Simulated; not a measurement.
The structure in question:

```cif
data_structure
_symmetry_space_group_name_H-M 'P 1'
_symmetry_Int_Tables_number 1
_cell_length_a 2.5042
_cell_length_b 3.7698
_cell_length_c 25.6825
_cell_angle_alpha 90.000
_cell_angle_beta 90.000
_cell_angle_gamma 90.000
_cell_volume 242.45
loop_
_atom_site_label
_atom_site_type_symbol
_atom_site_fract_x
_atom_site_fract_y
_atom_site_fract_z
_atom_site_occupancy
B1 B 0.50000 0.78033 0.29203 1
N1 N 0.00000 0.70716 0.31805 1
B2 B 0.00000 0.55970 0.37001 1
N2 N 0.50000 0.48653 0.39603 1
B3 B 0.50000 0.33906 0.44800 1
N3 N 0.00000 0.26590 0.47402 1
B4 B 0.00000 0.11843 0.52598 1
N4 N 0.50000 0.04527 0.55200 1
B5 B 0.50000 0.89780 0.60397 1
N5 N 0.00000 0.82463 0.62999 1
B6 B 0.00000 0.67717 0.68195 1
N6 N 0.50000 0.60400 0.70797 1
```

Before looking at a picture, describe the arrangement of atoms.

The material is BN. The cell comprises 6 formula units: 6 B, 6 N. The coordination, counted out to bonding distance, is B 2 to 3 (mean 2.8) and N 2 to 3 (mean 2.8). The bonds build BN chains along [100].

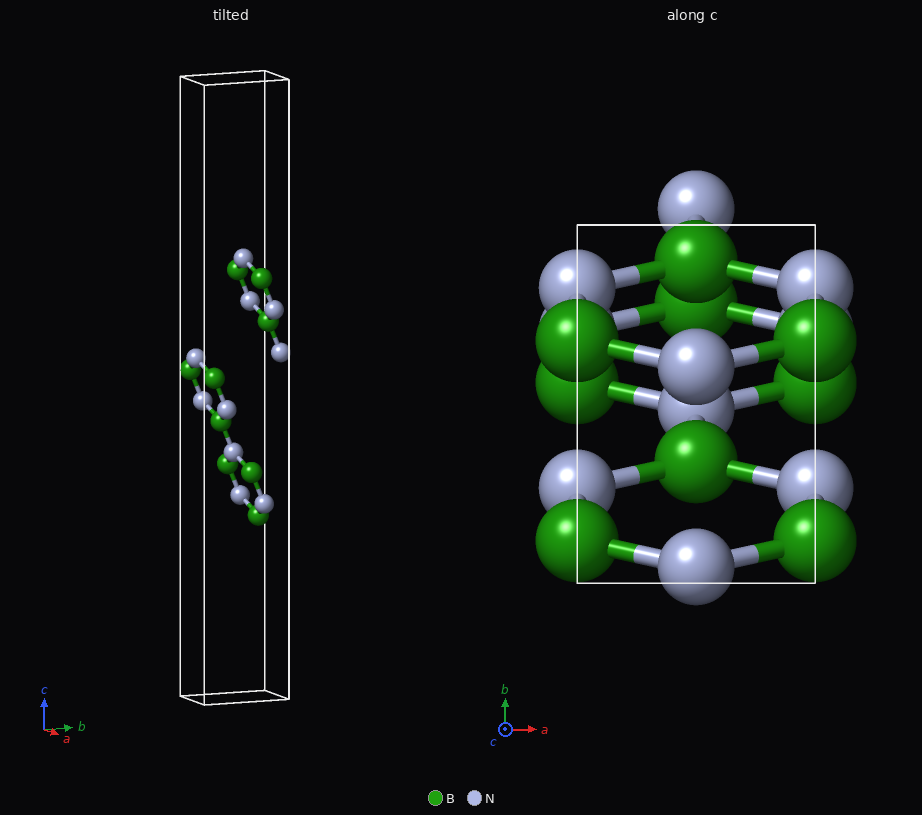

The figure gives a ball-and-stick picture of the atoms, viewed slightly off an axis and along the c axis. One simulation cell is framed, with atoms on its boundary repeated.

It derives from a structure based on an entry of the Materials Project, from which, or from its relaxed cell, a slab was cut. Earlier steps of the study may have refined or changed the cell and positions. It was the input of a calculation with the program.

At this level of theory the cell isn't at rest (force components up to 2.5 eV/Å), so its distances can differ from those at equilibrium, the more so the softer the solid.

Cost: the PBEsol single point behind this (12 atoms in its input) took 19 s of wall time on one thread of Intel Xeon 6975P-C (Granite Rapids), with a peak memory of 0.53 GiB. Launch command: `dft run input.yaml --threads 1 --pin off --max-ram 2560MiB --backend cpu --events-out ev --progress --plain --runs-dir out`. The host was shared, so the time is rough. The program was a development build.
